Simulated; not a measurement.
System: MnBr₂, space group P-3m1 (No. 164).

Starting cell:
```
CELL_PARAMETERS angstrom
3.82100 0.00000 0.00000
-3.82100 6.61817 0.00000
0.00000 0.00000 6.18676
ATOMIC_POSITIONS crystal
Mn 0.00000 0.00000 0.00000
Br 0.33333 0.33333 0.24478
Br 0.66667 0.16667 0.75522
Mn 0.00000 0.50000 0.00000
Br 0.33333 0.83333 0.24478
Br 0.66667 0.66667 0.75522
```

Method: plane-wave density functional theory, PAW datasets, Gaussian smearing 0.05 eV: exchange couplings of a collinear magnet by the force theorem, energy is minus the sum of J e_i.e_j over ordered pairs of unit vectors (each pair twice, positive J parallel). Level: PBE, collinear spin. The state reached is antiferromagnetic.

PAW set soft_2; wave cutoff 420 eV; k mesh 8×8×4.

Predict the exchange couplings J of atom 1 (Mn) to its nearest 10 shells of magnetic neighbours. The cases: 3.82 Å 1; 3.82 Å 2; 6.19 Å; 6.62 Å 1; 6.62 Å 2; 7.27 Å 1; 7.27 Å 2; 7.27 Å 3; 7.64 Å 1; 7.64 Å 2.

The nearest shell has J = −2.18 meV, which favours antiparallel moments. The least value, −2.184 meV, is that of 3.82 Å 1, and the largest, −0.071 meV, that of 6.19 Å. In rising order: 3.82 Å 1 (−2.184), 3.82 Å 2 (−2.081), 7.64 Å 1 (−0.275), 7.64 Å 2 (−0.274), 6.62 Å 2 (−0.123), 6.62 Å 1 (−0.122), 7.27 Å 3 (−0.087), 7.27 Å 2 (−0.086), 7.27 Å 1 (−0.080), 6.19 Å (−0.071), in meV. The number of such neighbours is 2 for 3.82 Å 1, 4 for 3.82 Å 2, 2 for 6.19 Å, 2 for 6.62 Å 1, 4 for 6.62 Å 2, 4 for 7.27 Å 1, 4 for 7.27 Å 2, 4 for 7.27 Å 3, 4 for 7.64 Å 1 and 2 for 7.64 Å 2. The partner atom is 1 for 3.82 Å 1, 4 for 3.82 Å 2, 1 for 6.19 Å, 1 for 6.62 Å 1, 4 for 6.62 Å 2, 1 for 7.27 Å 1, 4 for 7.27 Å 2, 4 for 7.27 Å 3, 1 for 7.64 Å 1 and 1 for 7.64 Å 2.

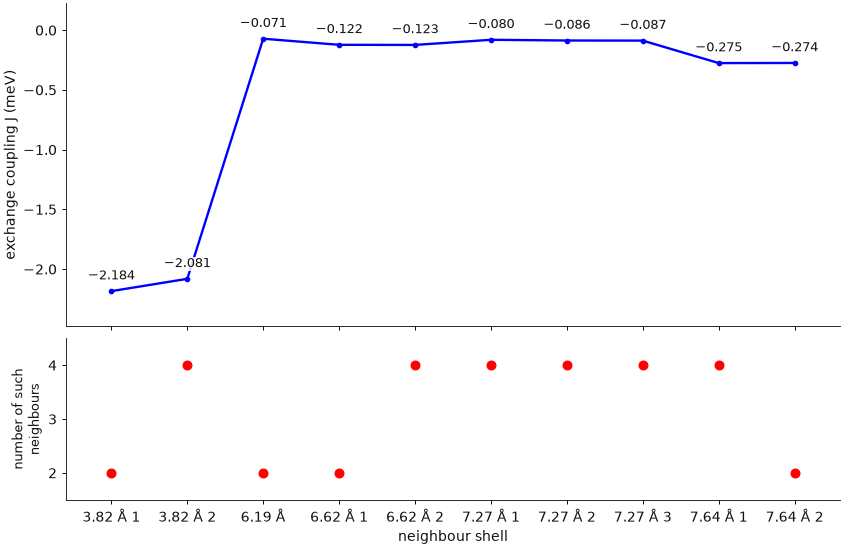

Limits of the calculation: a known weakness of the program can leave such a cell on a higher state; not tested for a lower state.

Cost: the run behind this (6 atoms in its input, 3 SCF iterations) took 4.1 min of wall time on 4 threads of Intel Xeon 6975P-C (Granite Rapids), with a peak memory of 3.3 GiB. Launch command: `dft run input.yaml --threads 4 --pin off --max-ram 9216MiB --backend cpu --events-out ev --progress --plain --runs-dir out`. The host was shared, and the program was a development build.
